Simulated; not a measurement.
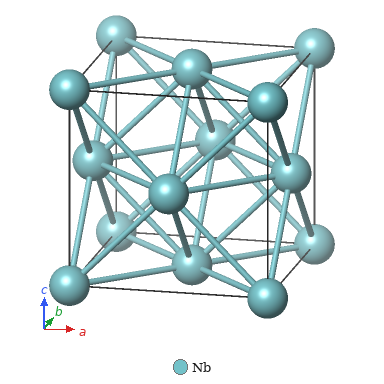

System: Nb, space group Fm-3m (No. 225). The picture shows the conventional cell.

The given structure:
```
Nb
1.0
     0.00000    2.11500    2.11500
     2.11500    0.00000    2.11500
     2.11500    2.11500    0.00000
Nb
1
Direct
  0.00000 0.00000 0.00000
```

One of the inputs:
```
crystal:
  lattice:
    - [0.0, 2.115, 2.115]
    - [2.115, 0.0, 2.115]
    - [2.115, 2.115, 0.0]
  atoms:
    - { symbol: Nb, position: [0.0, 0.0, 0.0] }
kpoints:
  mp_grid: { grid: [13, 13, 13] }
  band_path:
    path:
      - [0.0, 0.0, 0.0]
      - [0.5, 0.0, 0.5]
      - [0.625, 0.25, 0.625]
      - [0.375, 0.375, 0.75]
      - [0.0, 0.0, 0.0]
      - [0.5, 0.5, 0.5]
      - [0.5, 0.25, 0.75]
      - [0.5, 0.0, 0.5]
    npoints: 14
scf:
  occupations: { method: fermi_dirac, width: 0.08 }
hamiltonian:
  xc: pbe
  pseudopotentials: { kind: paw }
output:
  forces: true
  stress: true
  eigenvalues: true
  efg: { contact_densities: true }
  populations: true
  bader: true
  dos: { projected: true, de: 0.2, e_range: [-14, 8] }
  write_density: true
  write_potential: true
  elf: true
  volumetric_format: npy
```

Command:
```bash
dft run input.yaml --threads 1 --pin off --max-ram 3072MiB --backend cpu --events-out ev --progress --plain --runs-dir out
```

Method: periodic Kohn-Sham DFT of a crystal at fixed atoms, scaled to the stated factor times the given cell; pressure positive in compression. Level: PBE.

method frozen-core PAW; relativity scalar; k mesh 13×13×13; occupations Fermi–Dirac; smearing width 0.08 eV; wave cutoff 420 eV; PAW set soft_2.

V(given) is 18.92 Å³/atom.

Predict the pressure against V/V(given). The V/V(given) takes the values 0.940, 0.950, 0.960, 0.975, 0.980, 0.990, 1.000, 1.010, 1.020, 1.025, 1.040, 1.050, 1.060.

The pressure falls from 10.0 GPa at V/V(given) 0.940 to −9.5 GPa at 1.060, and changes sign near 0.993. The volume at zero pressure from a fit of the pressures is 18.8 Å³/atom. The bulk modulus from that fit is 165 GPa.

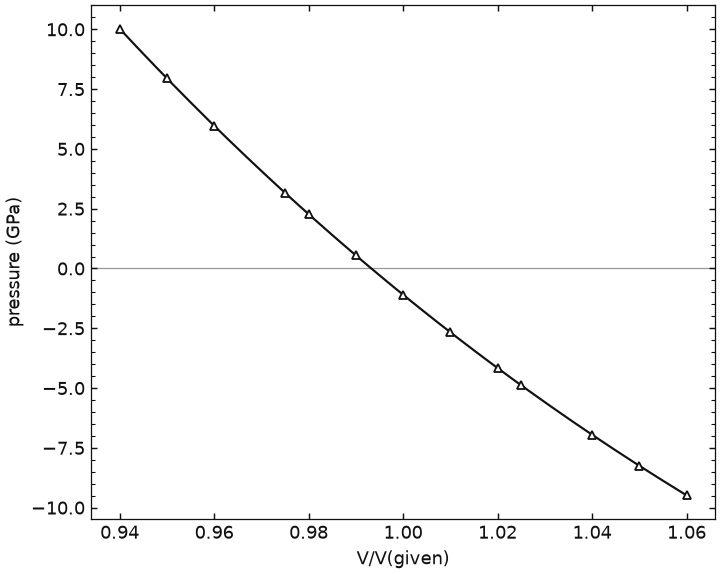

Run times: 13 timed runs behind this took 1.1 to 4.6 s of wall time each (median 1.4 s), on one thread of Arm Neoverse V2 or Intel Xeon 6975P-C (Granite Rapids). The hosts were shared, so the times are rough. The program was a development build.
